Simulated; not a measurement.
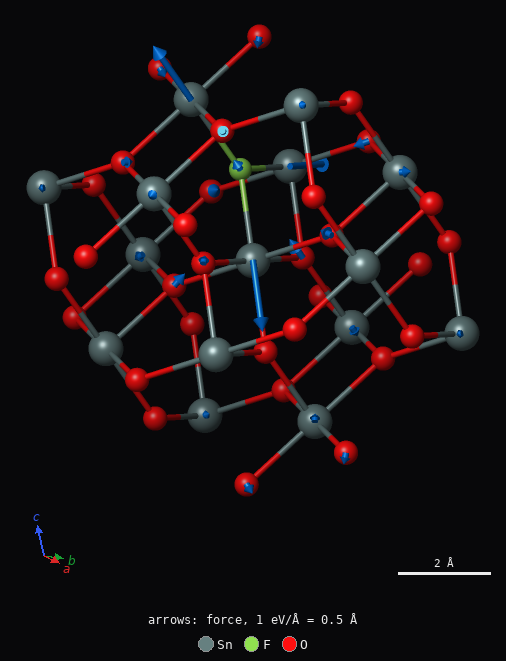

Starting geometry of a defect cell of composition Sn16O31F with the computed forces as blue arrows. The picture is a ball-and-stick view of the atoms within 5.0 Å of the atom that moves most (axes of the cell of the calculation (origin shifted)), seen slightly off an axis.

Case: F on a O site (f), charge +0, atoms relaxed at the host's cell.

These are results of DFT PBE, scalar-relativistic, plane waves, PAW, not measurements. (plane-wave cutoff 420 eV; k-point mesh 2 × 2 × 2; occupations gaussian; smearing width 0.01 eV; mesh shifted by (0.5, 0.5, 0.5); collinear spin; atoms relaxed in a fixed cell; force threshold 0.025 eV/Å; at most 45 steps)

**Is this structure relaxed? If not, where do the atoms go?**

It isn't relaxed: the largest force vector, on Sn atoms, is 3.29 eV/Å. The final displacements follow the starting forces only in part (cosine between the two patterns 0.74). The largest moves, 0.15 Å, are those of Sn atoms. Largest moves by element: Sn 0.15 Å, O 0.09 Å, F 0.01 Å. The cell doesn't change. Among the contacts that change: F–Sn 2.089 → 2.239 Å, F–Sn 2.093 → 2.220 Å, O–Sn 2.089 → 2.036 Å, O–Sn 2.089 → 2.061 Å. Among the angles between lasting bonds that change: Sn–O–Sn 101.6° → 110.8°, O–Sn–O 180.0° → 171.3°, O–Sn–O 101.6° → 108.0°. The energy falls by 0.754 eV per cell of the calculation in 3 accepted moves (4 points after the start). Largest force component: 2.6 eV/Å at the start, 0.017 eV/Å at the end. 1 step only repeated the SCF at the same geometry. Cost: 5.4 min on 4 threads of Arm Neoverse V2, on a shared host, peak memory 3.3 GiB.
